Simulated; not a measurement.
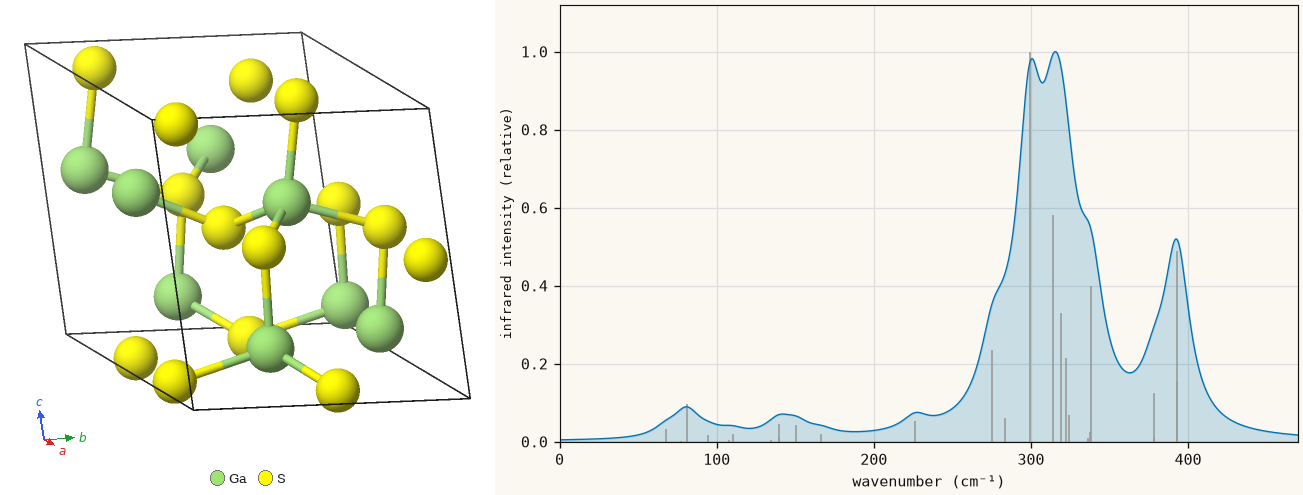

The figure shows the infrared spectrum of the zone-centre phonons for Ga₂S₃, space group Cc (No. 9). Lines are broadened by Lorentzians of 20 cm⁻¹ full width; the spectrum is scaled to its strongest line. These are zero-field (TO) frequencies; inactive modes don't show. The conventional cell is drawn beside the plot.

The given structure:
```yaml
crystal:
  lattice:
    - [5.56085, -3.19616, 0.01335]
    - [5.56085, 3.19616, 0.01335]
    - [-3.62429, 0.00000, 5.99369]
  atoms:
    - { symbol: Ga, position: [0.63800, 0.44447, 0.12508] }
    - { symbol: Ga, position: [0.44447, 0.63800, 0.62508] }
    - { symbol: Ga, position: [0.26726, 0.13348, 0.11610] }
    - { symbol: Ga, position: [0.13348, 0.26726, 0.61610] }
    - { symbol: S, position: [0.90785, 0.08062, 0.97995] }
    - { symbol: S, position: [0.08062, 0.90785, 0.47995] }
    - { symbol: S, position: [0.43462, 0.24201, 0.50184] }
    - { symbol: S, position: [0.24201, 0.43462, 0.00184] }
    - { symbol: S, position: [0.59161, 0.75865, 0.00985] }
    - { symbol: S, position: [0.75865, 0.59161, 0.50985] }
```

Calculation: infrared-active and silent optical phonons at the zone centre of an insulator with atoms at rest in the given cell, intensity summed over the level, zero macroscopic field, imaginary frequencies are negative; PAW. Level: PBEsol, no spin polarisation.

| setting | value |
| --- | --- |
| wave cutoff | 420 eV |
| k mesh | 6×6×6 |
| occupations | fixed |
| pressure | 0 GPa |

> Which are the strongest infrared lines?

The strongest infrared line is at 299.2 cm⁻¹, followed by 314.0 (58 % of it), 392.8 (49 % of it) and 338.2 (40 % of it).

Time and hardware: the PBEsol phonon run behind this took 21 min of wall time on 2 threads of Intel Xeon Platinum 8488C (Sapphire Rapids), with a peak memory of 5.3 GiB. The command was `dft run input.yaml --threads 2 --pin off --max-ram 7168MiB --backend cpu --events-out ev --progress --plain --runs-dir out`. The host was shared with other jobs. The program was a development build.
